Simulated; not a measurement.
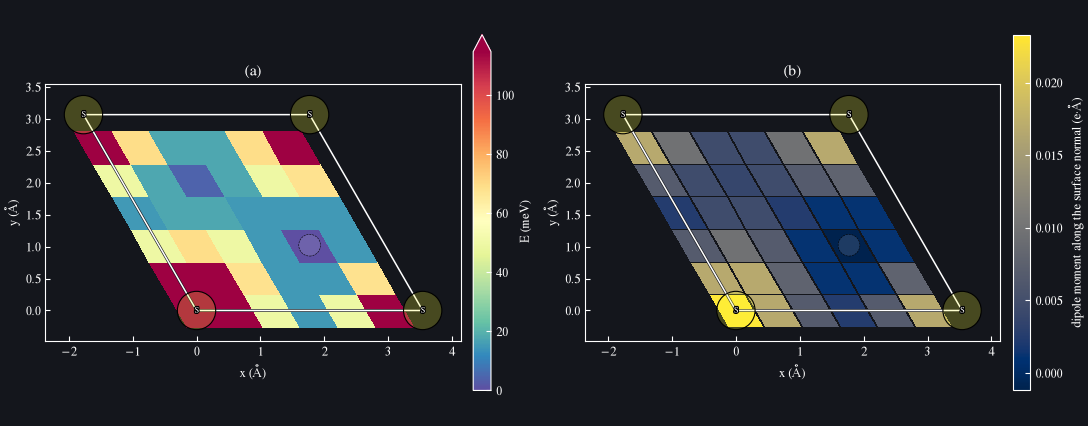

N₂ on a two-dimensional sheet of PtS₂ (1T type) (3 atoms of substrate and one adsorbate in a 1 × 1 cell). N2 is moved over the surface cell at a fixed height above a rigid substrate; the origin of the map has the adsorbate above S3; the height is held at 2.90 Å. Places are given modulo a cell vector. The map is drawn in real space over the plane of the surface. The grid has 6 × 6 points; 10 points were computed and 26 follow by symmetry. All energies are given in meV relative to the lowest grid point. With one adsorbate in each 1 × 1 cell, its nearest image is 3.5 Å away, so neighbouring adsorbates interact. At a fixed height the lowest place need not be the adsorption site. All numbers below come from DFT PBE+D3(BJ), scalar-relativistic, plane waves, PAW. Settings: cutoff 420 eV, k-mesh 9×9×1, gaussian smearing 0.05 eV, no spin polarisation.

Panel (a) is the energy and panel (b) the computed dipole moment along the surface normal on the same grid.

The picture shows one coloured cell a grid point, labelled circles for the atoms of the top layer and small ones for the second layer, the outline of one cell of the plane, one colour for all values above the top of the scale.

How does the dipole moment along the surface normal vary over the map, and what is it at the lowest grid point?

It runs from 0.00 e·Å at a threefold hollow over a second-layer Pt atom, (4/6, 2/6) of the cell vectors to 0.02 e·Å at the top site over a surface S atom, (0/6, 0/6) of the cell vectors. At the lowest grid point, a threefold hollow over a second-layer Pt atom, (4/6, 2/6) of the cell vectors, it is 0.00 e·Å.

PAW datasets: the set soft_1.

The run behind this (5 atoms in its input) took 3.2 min of wall time on one thread of Arm Neoverse V2. Command: `dft run input.yaml --threads 1 --pin off --max-ram 3072MiB --backend cpu --events-out ev --progress --plain --runs-dir out`. The host was shared with other jobs. The program was a development build.
